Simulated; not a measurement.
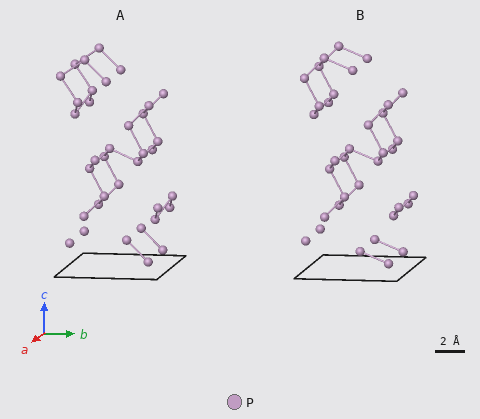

Two geometries of a slab of composition P (cut from the Cmce phase), drawn at one scale. One is the start of a relaxation, the other its converged end. Style: ball-and-stick. Shown: the 2 × 1 repeat of the cell, outlined in the plane, without the vacuum (origin shifted), slightly off an axis.

Theory: DFT r2SCAN, scalar-relativistic, plane waves, PAW. Settings: plane-wave cutoff 500 eV; k-point mesh 11 × 5 × 1; occupations gaussian; smearing width 0.05 eV; no spin polarisation; dipole correction; atoms relaxed in a fixed cell; force threshold 0.02 eV/Å; at most 60 steps.

**Which geometry has the lower energy?**

Structure A is the relaxed one. Case: (0 2 1) slab, atoms relaxed. The slab is the (0 2 1) face of P. After 13 accepted moves (14 points after the start) the energy has fallen by 1.085 eV per cell of the calculation. Largest force component: 1.3 eV/Å at the start, 0.0038 eV/Å at the end. The line search rejected the trial step at point 10 of the run, counted from 0. The largest moves relative to the layer's centre, 1.01 Å, are those of P atoms. The cell stays as it was. Among the contacts that change: P–P 3.497 → 2.597 Å, P–P 2.252 → 2.180 Å, P–P 2.211 → 2.264 Å, P–P 2.252 → 2.241 Å. Bond angles that change, for instance: P–P–P 103.8° → 89.4°, P–P–P 103.8° → 98.9°, P–P–P 103.8° → 107.3°. The run took 69 min on 2 threads of Intel(R) Xeon(R) Processor @ 2.50GHz (Skylake/Cascade Lake), with other jobs on the host, peak memory 3.2 GiB.
